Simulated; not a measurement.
# MgTe: a jump into a vacancy on the Mg sites, part 2 of 4

This session takes MgTe and sets out to estimate the barrier for vacancy migration on the Mg sites.

DFT PBEsol, scalar-relativistic, plane waves, PAW. Earlier steps stand in the parts before.

### Step 4. The atom set half-way, relaxed in that symmetry

input.yaml reads:

```yaml
crystal:
  lattice:
    - [0.0, 6.4388576423, -6.4388576423]
    - [6.4388576423, 6.4388576423, 0.0]
    - [6.4388576423, 0.0, -6.4388576423]
  atoms:
    - { symbol: Mg, position: [0.0, 0.25, 0.5] }
    - { symbol: Mg, position: [0.5, 0.0, 0.5] }
    - { symbol: Mg, position: [0.5, 0.5, 0.5] }
    - { symbol: Mg, position: [0.0, 0.0, 1.0] }
    - { symbol: Mg, position: [0.0, 0.5, 1.0] }
    - { symbol: Mg, position: [0.5, 0.0, 1.0] }
    - { symbol: Mg, position: [0.5, 0.5, 1.0] }
    - { symbol: Te, position: [0.125, 0.125, 0.125] }
    - { symbol: Te, position: [0.125, 0.625, 0.125] }
    - { symbol: Te, position: [0.625, 0.125, 0.125] }
    - { symbol: Te, position: [0.625, 0.625, 0.125] }
    - { symbol: Te, position: [0.125, 0.125, 0.625] }
    - { symbol: Te, position: [0.125, 0.625, 0.625] }
    - { symbol: Te, position: [0.625, 0.125, 0.625] }
    - { symbol: Te, position: [0.625, 0.625, 0.625] }
basis:
  ecutwfc: 420
kpoints:
  mp_grid: { grid: [4, 4, 4] }
hamiltonian:
  xc: pbesol
scf:
  occupations: { method: gaussian, width: 0.05 }
output:
  forces: true
  stress: true
  eigenvalues: true
  write_density: true
  write_potential: true
  elf: true
  volumetric_format: npy
relax:
  adjacent_minimum: "off"
  f_tol: 0.02
  max_steps: 60
  escape_saddle: false
```

Launch:

```
> dft run input.yaml --threads 4 --pin off --max-ram 9216MiB --backend cpu --events-out ev --progress --plain --runs-dir out
```

The log of the run:

```text
Warning: output.stress: scf.convergence.dr2_threshold = 1e-7 eV (the SCF's general default) is looser than the 1.5e-9 eV advised for a printed stress (1e-10 eV for each atom of the cell: 15). What an SCF threshold leaves in a stress goes as its square root, and in the free energy as the threshold itself, and one threshold admits the most on a small cell: of the crystals measured, under no hybrid functional and no lock of the moments, on runs that ended without the residual-converged pass, on stresses that held no estimate of that error, the worst erred by over 100 MPa in a component at 1e-7 eV an atom and by under 5 at 1e-10. Every solve of this run answers to scf.convergence.dr2_threshold, and the tensor of one is reported: a single SCF on the reported geometry and on this run's grids (its basis.xc_grid and basis.ecutrho_ratio typed), with scf.convergence.dr2_threshold at 1.5e-9 eV or tighter, prints it and tightens no other solve. Else set scf.convergence.dr2_threshold to 1.5e-9 eV or tighter. The threshold is an SCF's pass mark: one that does not reach it within its budget of iterations ends unconverged, or closes short of it on a stop that the run arms, and scf.convergence.dr2_threshold's page says what that costs each kind of run
Warning: RAYON_NUM_THREADS=4 ignored (pool sized by the plan → 4); use --threads N
Engine: dft, aarch64-unknown-linux-gnu
Pseudopotentials: kind: paw
Pseudopotential: Mg, paw, valence charge 10, recommended cutoff 420 eV (normal), Mg.paw
Pseudopotential: Te, paw, valence charge 16, recommended cutoff 420 eV (normal), Te.paw
Functional definition: PBEsol
  exchange = pbesol_x
  correlation = pbesol_c
Crystal: 15 atoms, lattice volume = 533.896 Å³
Basis set: ecut = 420 eV, 10417 PW (Γ), exchange–correlation on 128×128×128 points (8 copies of the dense FFT grid, shifted against one another)
Bands: 119, of which v1, the nominal top of the filled ones, is band 99 counted from 1 (98 counted from 0)
Symmetry: 4 space group operations
Space group: Imm2 (ITA 44), of the structure as read, at distance tolerance 8.1e-5 Å
k-points: 18 of 64 (time reversal used)
Non-local potential: Mg, projectors of the file, l = 0: 3, l = 1: 2, l = 2: 1
Non-local potential: Te, projectors of the file, l = 0: 2, l = 1: 2, l = 2: 2, l = 3: 2
PAW form: soft (Blöchl's): semilocal exchange-correlation on the pseudo side does not see the compensation charge
PAW frozen core: Mg, regenerated for the run's functional, and the local potential with it (the file was generated under x = pbe(κ = 0.804, μ = 0.2195149727645171), c = pbe(β = 0.06672455060314922))
PAW frozen core: Te, regenerated for the run's functional, and the local potential with it (the file was generated under x = pbe(κ = 0.804, μ = 0.2195149727645171), c = pbe(β = 0.06672455060314922))
PAW one-centre angular grid: Mg, 110 points (default); XC on 64 Gauss nodes
PAW one-centre angular grid: Te, 590 points (default); XC on 64 Gauss nodes
Initial density: superposition of atomic densities (neutral atoms: chi_scale 0, normalization atom), corrected by the library's trained network
Initial wavefunctions: pseudopotential atomic-orbital guess
Functional: x = pbesol(κ = 0.804, μ = 0.12345679012345678), c = pbesol(β = 0.046)
SCF iter   1: F=—  HF=-68591.602542 eV  |F-HF|=—  |Δ(HF+E_count)|=         —  Δρ=5.42e-3  dr2=3.82e-1  ethr=1.77e-3  ⟨swp⟩=6.6  Hψ=9439  notcnv=0  defer=159
preconditioner: auto → LDOS  [metal: Δε(μ)=0.022 eV  Ē_g=8.099 eV  σ=0.050 eV  W_gap=0.24  n_scr=112 (ndim 8)  ℏωp=12.7 eV  f_vac=0.115  D(μ)=11.83/eV (n_scr^D=64)  β→1.0]
SCF iter   2: F=—  HF=-68591.592470 eV  |F-HF|=—  |Δ(HF+E_count)|=   1.01e-2  Δρ=2.54e-3  dr2=9.90e-2  ethr=1.93e-4  ⟨swp⟩=3.1  Hψ=4047  notcnv=0  defer=201
SCF iter   3: F=—  HF=-68591.575956 eV  |F-HF|=—  |Δ(HF+E_count)|=   1.65e-2  Δρ=1.39e-3  dr2=3.57e-2  ethr=5.00e-5  ⟨swp⟩=3.0  Hψ=3696  notcnv=0  defer=201
SCF iter   4: F=—  HF=-68591.572241 eV  |F-HF|=—  |Δ(HF+E_count)|=   3.71e-3  Δρ=7.10e-4  dr2=1.10e-2  ethr=1.80e-5  ⟨swp⟩=2.0  Hψ=3183  notcnv=0  defer=201
SCF iter   5: F=—  HF=-68591.571256 eV  |F-HF|=—  |Δ(HF+E_count)|=   9.85e-4  Δρ=3.02e-4  dr2=1.99e-3  ethr=5.56e-6  ⟨swp⟩=2.3  Hψ=2920  notcnv=0  defer=201
SCF iter   6: F=—  HF=-68591.570886 eV  |F-HF|=—  |Δ(HF+E_count)|=   3.70e-4  Δρ=1.20e-4  dr2=2.14e-4  ethr=1.00e-6  ⟨swp⟩=2.0  Hψ=3210  notcnv=0  defer=201
SCF iter   7: F=—  HF=-68591.570863 eV  |F-HF|=—  |Δ(HF+E_count)|=   2.37e-5  Δρ=3.88e-5  dr2=2.14e-5  ethr=1.08e-7  ⟨swp⟩=2.0  Hψ=3209  notcnv=0  defer=201
SCF iter   8: F=-68591.570861 eV  HF=-68591.570862 eV  |F-HF|=6.06e-7  |Δ(HF+E_count)|=   7.77e-7  Δρ=1.54e-5  dr2=2.34e-6  ethr=5.05e-9  ⟨swp⟩=21.4  Hψ=24429  notcnv=0
SCF 1 converged in 8 iterations: F = -68591.570861 eV  dr2 = 2.34e-6
relax step   1: F+E_penalty+E_count = -68591.57086141 eV  Δ(F+E_penalty+E_count) = +0.000e0 eV  max|allowed force component| = 4.243e1 eV/Å  Δτ_max = 0.0000 Å  (8 SCF iters, dr2 threshold 1.00e-5 eV, accepted)
[... from here on, the SCF cycles and remarks between the steps are left out ...]
relax step   2: F+E_penalty+E_count = -68601.19178538 eV  Δ(F+E_penalty+E_count) = -9.621e0 eV  max|allowed force component| = 1.383e1 eV/Å  Δτ_max = 0.1948 Å  (7 SCF iters, dr2 threshold 1.00e-4 eV, accepted)
relax step   3: F+E_penalty+E_count = -68603.85028635 eV  Δ(F+E_penalty+E_count) = -2.659e0 eV  max|allowed force component| = 4.261e0 eV/Å  Δτ_max = 0.1934 Å  (6 SCF iters, dr2 threshold 1.00e-4 eV, accepted)
relax step   4: F+E_penalty+E_count = -68604.78040010 eV  Δ(F+E_penalty+E_count) = -9.301e-1 eV  max|allowed force component| = 1.859e0 eV/Å  Δτ_max = 0.1997 Å  (6 SCF iters, dr2 threshold 1.00e-4 eV, accepted)
relax step   5: F+E_penalty+E_count = -68605.08074743 eV  Δ(F+E_penalty+E_count) = -3.003e-1 eV  max|allowed force component| = 4.792e-1 eV/Å  Δτ_max = 0.1971 Å  (6 SCF iters, dr2 threshold 1.00e-4 eV, accepted)
relax step   6: F+E_penalty+E_count = -68605.12192680 eV  Δ(F+E_penalty+E_count) = -4.118e-2 eV  max|allowed force component| = 4.798e-2 eV/Å  Δτ_max = 0.1181 Å  (7 SCF iters, dr2 threshold 1.53e-5 eV, accepted)
relax step   7: F+E_penalty+E_count = -68605.12410226 eV  Δ(F+E_penalty+E_count) = -2.175e-3 eV  max|allowed force component| = 1.658e-2 eV/Å  Δτ_max = 0.0347 Å  (7 SCF iters, accepted)
SCF converged after 7 iterations
Free energy (F): -68605.124102 eV
Harris-Foulkes:  -68605.124102 eV  (|F-HF|=1.22e-8)
Internal energy: -68605.109617 eV  (E = F + TS)
E sigma→0 (E₀):  -68605.116859 eV
Entropy (-TS):   -0.014486 eV (-0.966 meV/atom)
Fermi energy:    4.017767 eV
--- Per-component energies (eV) ---
  E_band       = -5063.733864
  E_kinetic    = 1968.513611
  E_local      = -24971.703718  (includes V_loc(G=0)·N_el)
  E_nonlocal   = -1786.290594
  E_hartree    = 12026.741041
  E_xc         = -1180.511944
  E_vxc        = -1084.494074  (∫ρ·V_xc dr)
  E_paw        = -38653.520691  (= ΣΔE_a)
  E_vpaw       = -3243.241004  (= ΣTr[D̂ρ^β])
  E_aug_tail   = -0.001457  (compensation charges beyond the density's cutoff)
  E_ewald      = -16011.746423
  E_core_change = 3.410557  (= ΣΔE_core)
  E_smearing   = -0.014486  (= −TS)
  E_closure    = 0.000000  (closes the sum)
  Σ components = -68605.124102   (vs F -68605.124102, Δ=0.00e0)
--- Forces (eV/Å), atoms counted from 1 ---
  atom   1  Mg     0.00000000    -0.00000000     0.00174781
  atom   2  Mg     0.00574471    -0.00574471     0.00072814
  atom   3  Mg    -0.00354702     0.00354702     0.00483250
  atom   4  Mg    -0.00574471     0.00574471     0.00072814
  atom   5  Mg     0.00354702    -0.00354702     0.00483250
  atom   6  Mg    -0.00573433    -0.00573433    -0.00086624
  atom   7  Mg     0.00573433     0.00573433    -0.00086624
  atom   8  Te    -0.01049078    -0.00766658     0.00055969
  atom   9  Te     0.00766658     0.01049078     0.00055969
  atom  10  Te    -0.00000000     0.00000000    -0.00417378
  atom  11  Te    -0.00000000    -0.00000000     0.00594118
  atom  12  Te     0.00000000     0.00000000    -0.01658055
  atom  13  Te    -0.00000000    -0.00000000     0.00143368
  atom  14  Te    -0.00766658    -0.01049078     0.00055969
  atom  15  Te     0.01049078     0.00766658     0.00055969
  max |Σ_I F_I| component: 4.08e-6 eV/Å
--- Stress (GPa, compression-positive) ---
       -2.333433      -0.513621       0.000000
       -0.513621      -2.333433      -0.000000
        0.000000      -0.000000      -1.611009
  P = ⅓ Tr σ = -2.0926 GPa (-20.926 kbar)
--- Band table (eV; the first three rows and the last of 18) ---
  k-point 0: bands = ["-71.4548", "-70.9859", "-70.9859", "-70.9013", "-70.9013", "-70.8287", "-70.8287", "-38.4019", "-38.3936", "-38.3843", "-37.9344", "-37.9343", "-37.9291", "-37.9289", "-37.9168", "-37.9168", "-37.8474", "-37.8473", "-37.8432", "-37.8432", "-37.8364", "-37.8364", "-37.7790", "-37.7790", "-37.7740", "-37.7739", "-37.7571", "-37.7571", "-31.5871", "-31.5429", "-31.5362", "-31.4624", "-31.4424", "-31.4330", "-31.4140", "-31.4055", "-31.3834", "-31.3830", "-31.2503", "-31.2500", "-31.2490", "-31.2488", "-31.2468", "-31.2463", "-31.2463", "-31.2457", "-31.2399", "-31.2398", "-31.2395", "-31.2394", "-31.2138", "-31.2137", "-31.2136", "-31.2135", "-31.2101", "-31.2099", "-31.2096", "-31.2095", "-31.1974", "-31.1973", "-31.1951", "-31.1929", "-31.1867", "-31.1792", "-31.1747", "-31.1742", "-31.1540", "-31.1479", "-6.2825", "-5.7141", "-5.7078", "-5.6782", "-5.6173", "-5.5168", "-5.4736", "-5.4153", "0.2678", "0.7258", "0.7502", "0.8401", "0.8454", "1.2276", "1.7947", "2.5902", "2.7232", "2.8559", "2.8952", "3.0506", "3.1128", "3.2590", "3.4854", "3.5520", "3.6073", "3.6408", "3.7536", "3.9503", "4.0291", "4.0401", "4.0710", "4.3520", "5.6272", "6.5395", "6.8156", "6.8632", "7.0717", "7.1578", "7.1655", "7.2170", "7.3997", "8.0593", "8.3214", "9.0165", "9.2334", "9.3273", "9.3356", "9.4440", "9.6211", "9.6945", "9.7617"]
[... 3 lines left out ...]
--- Relaxed structure (7 steps of the walk, 7 accepted, 0 SCFs on fresh bases) ---
  F+E_penalty+E_count = -68605.12410226 eV   max|allowed force component| = 1.658e-2 eV/Å
  atoms:
    - { symbol: Mg, position: [-0.056016693280079605, 0.30601669328007963, 0.44398330671992026] }
    - { symbol: Mg, position: [0.5416873772992756, -0.02561910747633961, 0.5095508376534035] }
    - { symbol: Mg, position: [0.4637422829926869, 0.5176326313310421, 0.5009924543452284] }
    - { symbol: Mg, position: [0.009550837653403588, -0.025619107476339553, 1.0416873772992754] }
    - { symbol: Mg, position: [0.000992454345228655, 0.5176326313310422, 0.9637422829926867] }
    - { symbol: Mg, position: [0.49843251547379025, 0.013975886382361913, 0.9984325154737901] }
    - { symbol: Mg, position: [0.4984325154737904, 0.48915908267005725, 0.99843251547379] }
    - { symbol: Te, position: [0.11701052274388629, 0.1401014692988666, 0.15130005884610587] }
    - { symbol: Te, position: [0.11701052274388626, 0.5915879491111411, 0.1513000588461059] }
    - { symbol: Te, position: [0.6363924375285851, 0.11360756247141479, 0.1363924375285852] }
    - { symbol: Te, position: [0.616927747842132, 0.6330722521578678, 0.11692774784213206] }
    - { symbol: Te, position: [0.16253679171981372, 0.08746320828018628, 0.6625367917198136] }
    - { symbol: Te, position: [0.09070056977138924, 0.6592994302286106, 0.5907005697713892] }
    - { symbol: Te, position: [0.6513000588461058, 0.1401014692988667, 0.617010522743886] }
    - { symbol: Te, position: [0.6513000588461058, 0.5915879491111413, 0.617010522743886] }
```

Wall time 5.5 min (4 threads of Arm Neoverse V1, shared host); peak memory 2 GiB.

The steps of the relaxation:

| step | energy from step 1 (eV/cell) | largest force component (eV/Å) |
| --- | --- | --- |
| 1 | 0.0000 | 42.4340 |
| 2 | -9.6209 | 13.8305 |
| 3 | -12.2794 | 4.2613 |
| 4 | -13.2095 | 1.8589 |
| 5 | -13.5099 | 0.4792 |
| 6 | -13.5511 | 0.0480 |
| 7 | -13.5532 | 0.0166 |

Step 1 is the start.

The maps below are laid out on this run's own conventional cell (a, b, c = 9.106, 9.106, 12.878 Å).

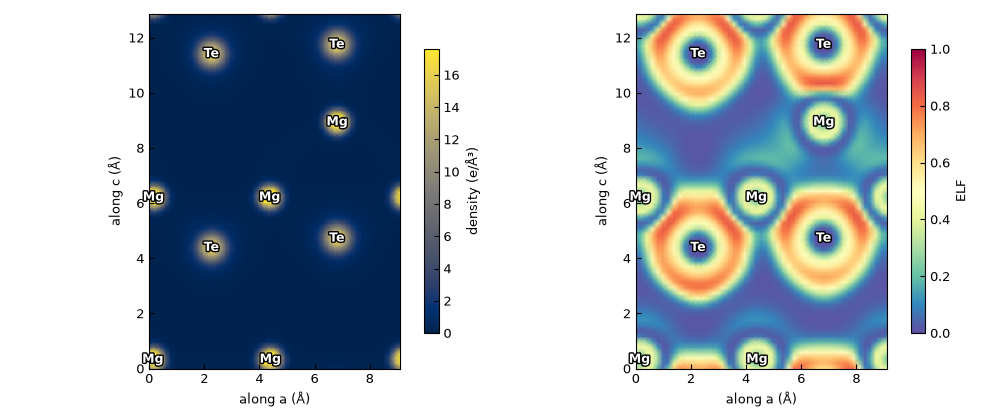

Density (left) and ELF (right) in a lattice plane of the grid's cell (edges 9.11 and 12.88 Å, at 0.000 of the third edge), which holds Mg and Te. Only atoms in the plane are labelled; the density scale stops at 17.61 e/Å³. Both are smooth fields of the valence electrons: close to the nuclei they are not physical.

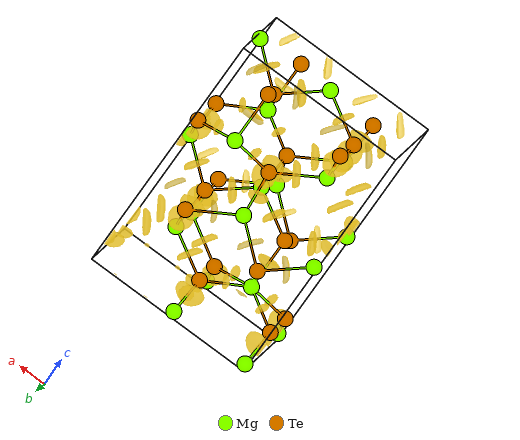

Surface of ELF = 0.79, drawn in one cell.

Maxima of ELF outside the ion cores: 0.85 on the Te–Mg line, 1.4 Å from Te; 0.79 beside Te, off the lines to its neighbours, 1.5 Å from Te.

(Continued in part 3 of 4.)
